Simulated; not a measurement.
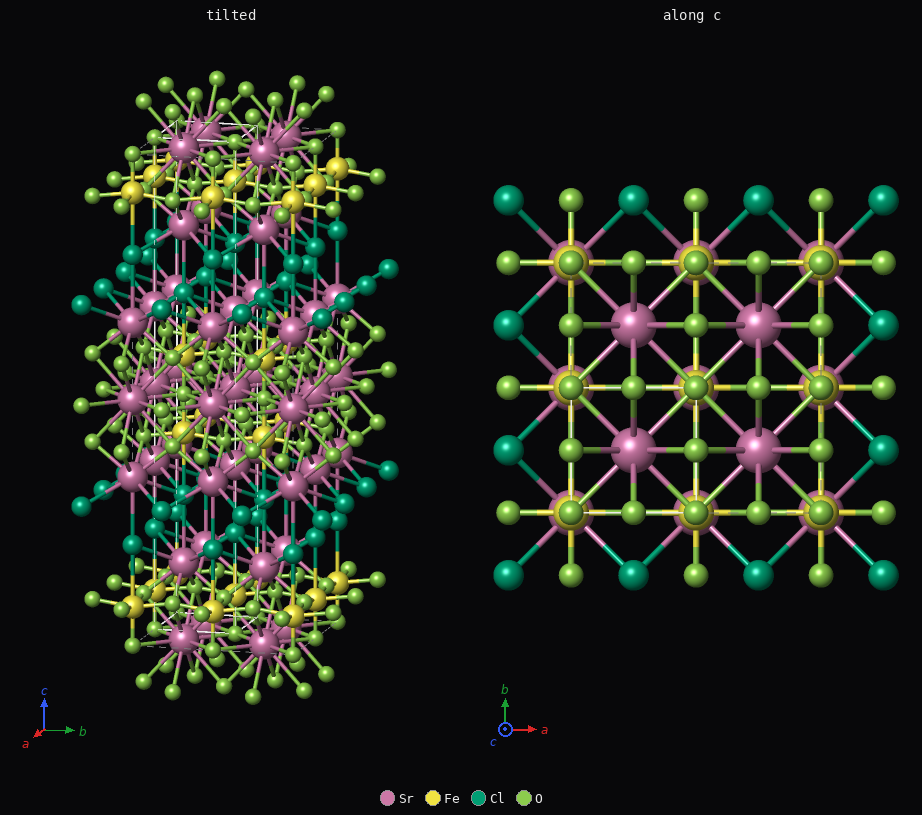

Crystal structure, ball-and-stick style, seen slightly off an axis and along the c axis. The conventional unit cell (solid box) is repeated to 2×2×1 cells. Some atoms of the next cells are drawn as well. Cell: a = 3.942 Å, b = 3.942 Å, c = 23.786 Å, α = 90.00°, β = 90.00°, γ = 90.00°.

Summary of the structure:

- The structure is one of Sr₃Fe₂Cl₂O₅.
- Space group: I4/mmm (No. 139). Lattice: body-centred tetragonal.
- Cell content: 6 Sr, 4 Fe, 4 Cl, 10 O, that is 2 formula units.
- The numbers of neighbours within bonding distance are Sr 9 to 12 (mean 10.0), Fe 6, Cl 6 and O 6.

The cell started as a structure as deposited in the Crystallography Open Database. Earlier steps of the study, as a rule a relaxation of our own, may have changed the cell and positions, so they can lie some per cent off the listed ones. A calculation with the program used it as input.

Run time: the run behind this (12 atoms in its input) took 35 s (wall time) on 4 threads of Arm Neoverse V2, with a peak memory of 1.1 GiB. The host was shared, and the program was a development build.
